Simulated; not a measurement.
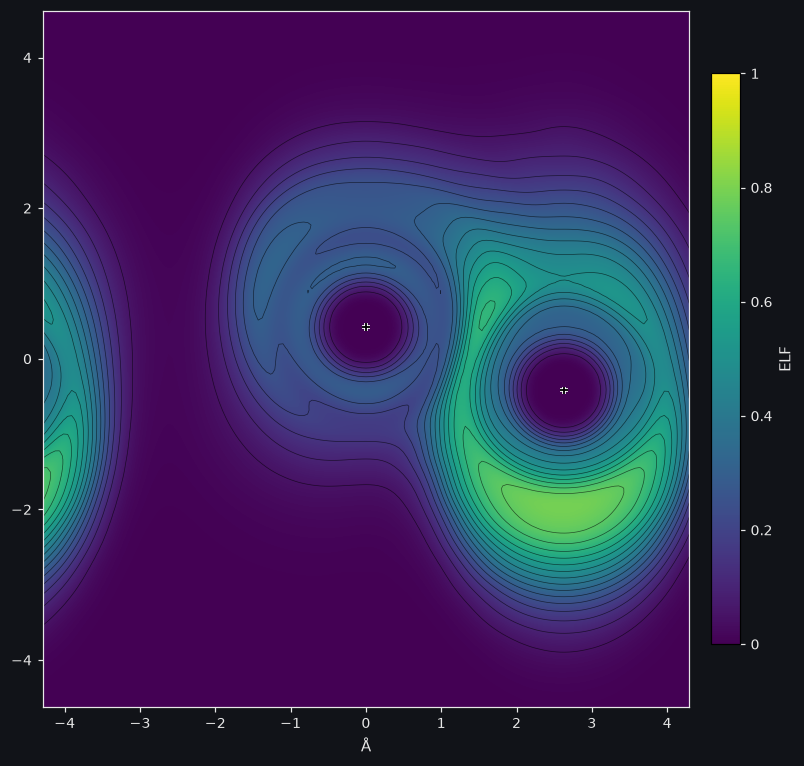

The electron localisation function on a plane through atoms (crosses mark nuclei in the plane).

Method: DFT PBE+D3(BJ), scalar-relativistic, plane waves, PAW.

Candidates:
A. InSb (slab), a = 4.55 Å, b = 4.55 Å, c = 28.00 Å, α = 90.00°, β = 90.00°, γ = 120.00°. Changed on purpose from its base cell (biaxial strain -0.020, atoms relaxed).
B. C (slab), a = 2.46 Å, b = 2.46 Å, c = 23.75 Å, α = 90.00°, β = 90.00°, γ = 60.00°. 

Which candidate gave the map?

Candidate A: InSb on the (110) plane of the calculation cell, a cut from vacuum to vacuum, which holds In and Sb. In–Sb (2.76 Å): the ELF reaches about 0.60 near the midpoint.

Of two timed runs behind this (PBE+D3(BJ) relaxation), the shorter took 22 s of wall time and the longer 26 s, on one thread of Intel Xeon 6975P-C (Granite Rapids) or Intel Xeon Platinum 8259CL (Skylake/Cascade Lake). Shared hosts; development build.
